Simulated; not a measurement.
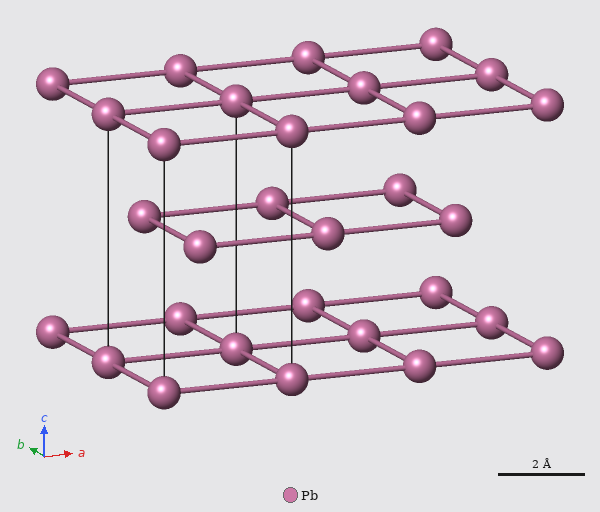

The starting point is a symmetric starting cell of Pb (made from another compound by putting Pb in place of Sn). The picture is a ball-and-stick view of the conventional cell (2 times the calculation's cell), repeated 3 × 2 × 1 with one cell outlined, seen slightly off an axis. Lengths and directions refer to the drawn axes.

All numbers below come from DFT PBEsol, scalar-relativistic, plane waves, PAW. Settings: plane-wave cutoff 420 eV; k-point mesh 18 × 18 × 18; occupations gaussian; smearing width 0.1 eV; no spin polarisation.

Change: The cell is strained by +1.6 % along c and −4.4 % across it (volume −7.3 %), the atoms keeping their fractional coordinates. No relaxation follows. The starting cell wasn't computed here and needn't be at equilibrium, so the pressure needn't be due to the change alone.

Input file:
```yaml
crystal:
  lattice:
    - [-1.5659540757, 1.5659540757, 3.050427033]
    - [1.5659540757, -1.5659540757, 3.050427033]
    - [1.5659540757, 1.5659540757, -3.050427033]
  atoms:
    - { symbol: Pb, position: [0.0, 0.0, 0.0] }
basis:
  ecutwfc: 420
kpoints:
  mp_grid: { grid: [18, 18, 18] }
hamiltonian:
  xc: pbesol
scf:
  occupations: { method: gaussian, width: 0.1 }
output:
  forces: true
  stress: true
  eigenvalues: true
  write_density: true
  write_potential: true
  elf: true
  volumetric_format: npy
```

Command:
```bash
dft run input.yaml --threads 1 --pin off --max-ram 1331MiB --backend cpu --events-out ev --progress --plain --runs-dir out
```

Q: What does the calculation give for the changed structure?

A: The pressure is 2.1 GPa (not all of it need come from the change, since the unchanged cell can be under pressure at this level too). The principal stresses (compression positive) are −3.5 GPa along c and 4.9 GPa across it. All forces vanish by symmetry. Near-neighbour distances before and after: Pb–Pb 3.278 → 3.132 Å. The space group stays I4/mmm (No. 139).

The changed structure in the same view:

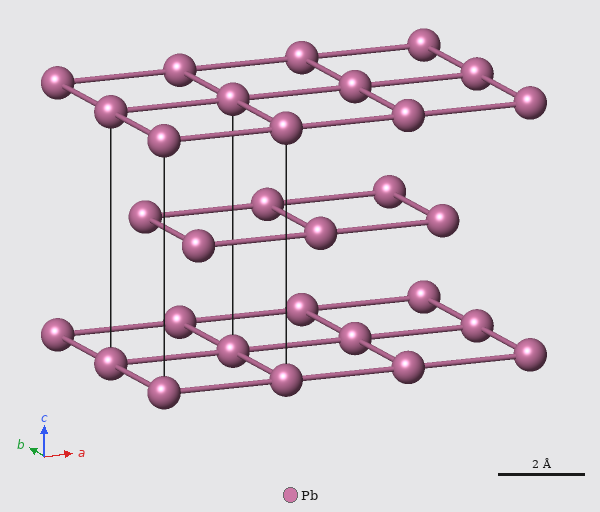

The PBEsol single point behind this needed 16 s of wall time on one thread (processor not recorded). The program was a development build.
